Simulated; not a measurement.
System: SnSe, space group Cmmm (No. 65).

Starting cell:
```xyz
8
Lattice="0.0000 0.0000 -3.0427 -5.8031 0.0000 0.0000 0.0000 12.2091 0.0000" Properties=species:S:1:pos:R:3 pbc="T T T"
Sn   -2.9016   10.6046   -0.0004
Sn   -2.9016    1.6044   -0.0004
Sn    0.0000    4.5001   -3.0423
Sn   -5.8031    7.7090   -3.0423
Se   -2.9016    7.9036   -0.0003
Se   -2.9016    4.3055   -0.0003
Se   -5.8031    1.7990   -3.0425
Se   -5.8031   10.4101   -3.0425
```

Method: rigid opening of a crystal across a plane by lengthening cell vector c along the normal, one cut a cell, unrelaxed, by plane-wave density functional theory with PAW datasets, free energies less that of the undisturbed cell; scalar-relativistic. Level: r2SCAN, no spin polarisation.

wave cutoff 500 eV; k mesh 13×7×4; occupations Gaussian; smearing width 0.15 eV; k shift (0, 0, 0) (mesh steps); start relaxed; height of the cut 0 (fraction of cell vector c).

Describe the result: the separation energy and traction against opening. The opening takes the values 0.0, 0.5, 1.0, 2.0, 3.0 Å.

The separation energy rises from 0.0 mJ/m² at opening 0.0 Å to 326.9 mJ/m² at 3.0 Å. The traction goes from −0.22 GPa at opening 0.0 Å to 0.09 GPa at 3.0 Å, not monotonically, with a high of 2.51 GPa at 0.5 Å.

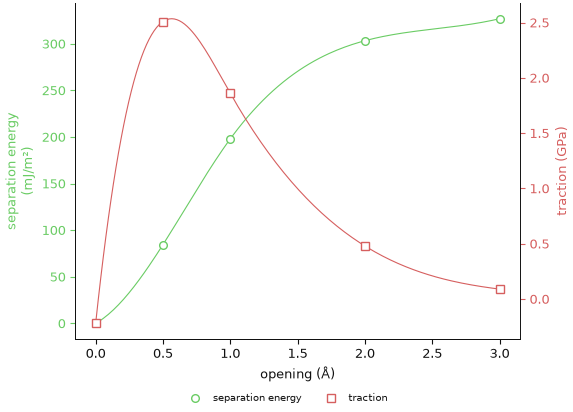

Run times: 5 of the runs behind this (r2SCAN single point; inputs of 8 atoms) needed 60 s to 1.9 min of wall time each (median 78 s), on 2 threads of Intel Xeon Platinum 8488C (Sapphire Rapids). Launch command: `dft run input.yaml --threads 2 --pin off --max-ram 5120MiB --backend cpu --events-out ev --progress --plain --runs-dir out`. The hosts were shared, and the program was a development build.
